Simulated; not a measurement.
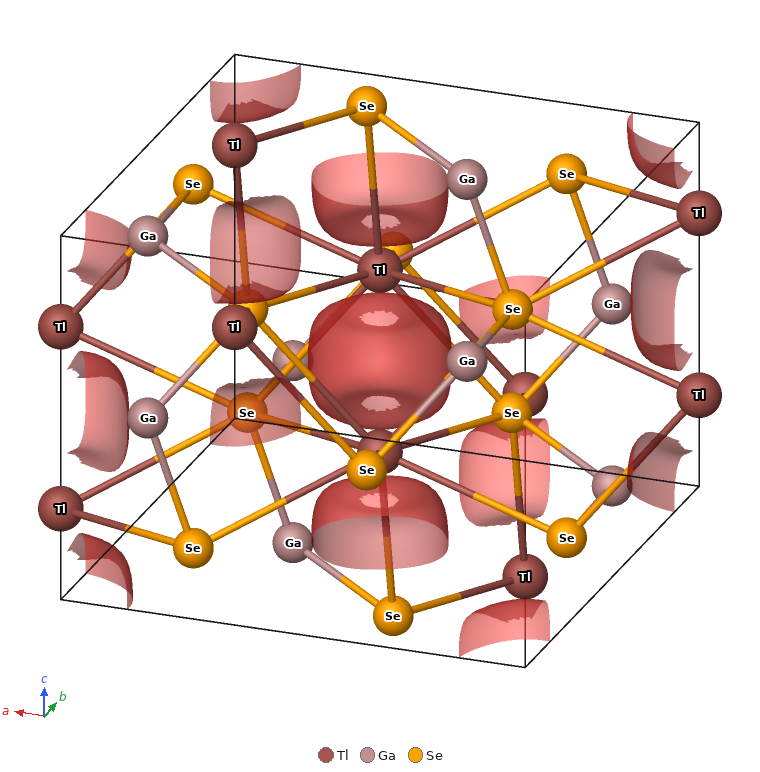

Figure. TlGaSe2. Where the extra electron sits when 0.2 electron is added to the 8-atom cell of the calculation (uniform compensating background, atoms fixed); the change of density for each carrier, counted positive where the carrier is: red surfaces at +0.015, none at −0.015 1/Å³, in the conventional cell seen at an oblique angle (the regions close to the nuclei are left out). Cores are masked to 0.9 Å (Tl), 0.8 Å (Ga) and 0.8 Å (Se).

Space group I4/mcm; not relaxed (largest force 0.5 eV/Å); the calculation finds a residual pressure of about 2 GPa at this fixed cell.

The calculation used an electronic-structure code, DFT r2SCAN, scalar-relativistic, plane waves, PAW.

In a PAW calculation such maps are meaningful between the atoms, not at the nuclei.

Describe the change of density.

Summed over atomic cells sized by the Bader volumes, the added electron divides as Tl about 50 %, Se about 40 % and Ga about 10 %; the most favoured element is Tl, which fills 25 % of the volume. Over the whole cell, outside the cores, it is densest 1.6 Å from a thallium nucleus. The counter-flow of charge adds up to under 0.1 e for each carrier. These are shares of the net change, screening included; the states that take the carrier can be more concentrated.

Of two timed runs behind this (inputs of 8 atoms), the shorter took 1.7 min of wall time and the longer 2 min, on 2 threads of Arm Neoverse N1. Launch command: `dft run input.yaml --threads 2 --pin off --max-ram 4096MiB --backend cpu --events-out ev --progress --plain --runs-dir out`. The hosts were shared with other jobs. The program was a development build.
